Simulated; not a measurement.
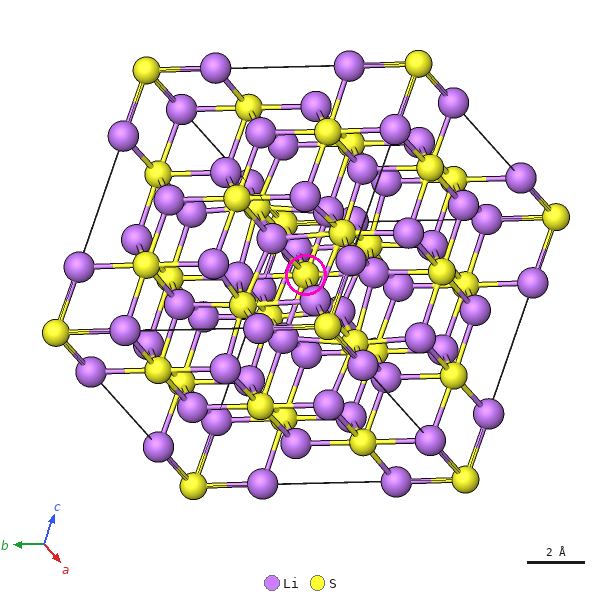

This ball-and-stick model is shown from a general direction. The edges of the supercell are marked. The host is Li2S, in a cell of 48 sites, and the cell carries a charge of -1. A ring marks the defect's site.

What kind of defect was put in?

An interstitial sulfur atom. It is bonded to eight Li in a cubic arrangement at about 2.4 Å.

Computational set-up: unnamed code, DFT PBEsol, scalar-relativistic, plane waves, PAW, wavefunction cutoff 420 eV, k-point mesh 2×2×2, Gaussian smearing of 0.01 eV, collinear spins.

Does the calculation give a net moment?

Yes, a net moment of 1.0 μB per cell in this solution.

The atoms were relaxed in the host's cell with the program, DFT PBEsol, scalar-relativistic, plane waves, PAW.

Cost: the PBEsol relaxation behind this (49 atoms in its input) needed 4.4 min of wall time on 4 threads of Intel Xeon 6975P-C (Granite Rapids), with a peak memory of 2.5 GiB. The machine was shared, and the program was a development build.
